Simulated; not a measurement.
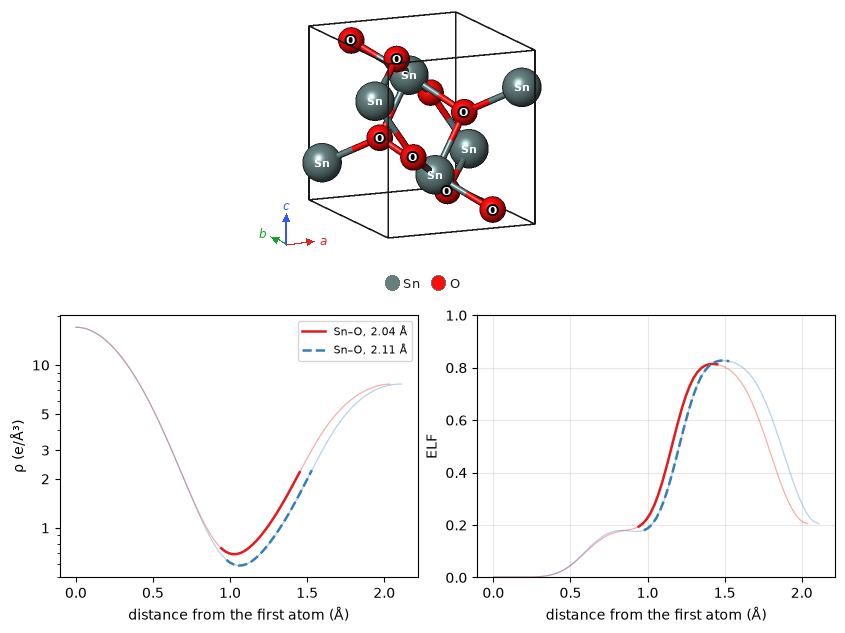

Figure. SnO2. Valence pseudo-density and ELF along straight lines between neighbouring atoms. Thin, pale parts lie inside the atomic spheres. The structure is drawn too.

Space group Pbcn; a structure from a database of computed crystals, not necessarily the ambient phase.

All numbers below come from an electronic-structure code, DFT, r2SCAN, plane-wave PAW, default files, scalar-relativistic, frozen cores.

Core electrons are frozen (PAW), and the valence fields are smoothed inside the atomic spheres.

What can be read from the curves?

Answer. Sn–O (2.04 Å): ρ is about 0.69 e/Å³ halfway; the ELF peaks at about 0.80 in the valence shell of O, 0.6 Å from its nucleus, and is about 0.25 at the midpoint (no localised pair shows between them).
Sn–O (2.11 Å): ρ is about 0.59 e/Å³ halfway; the ELF peaks at about 0.85 in the valence shell of O, 0.6 Å from its nucleus, and is about 0.25 at the midpoint: no shared electron pair shows on this line.

The run behind this (12 atoms in its input) took 28 s on one thread of Intel Xeon Platinum 8488C (Sapphire Rapids), with a peak memory of 0.79 GiB. The host was shared, and the program was a development build.
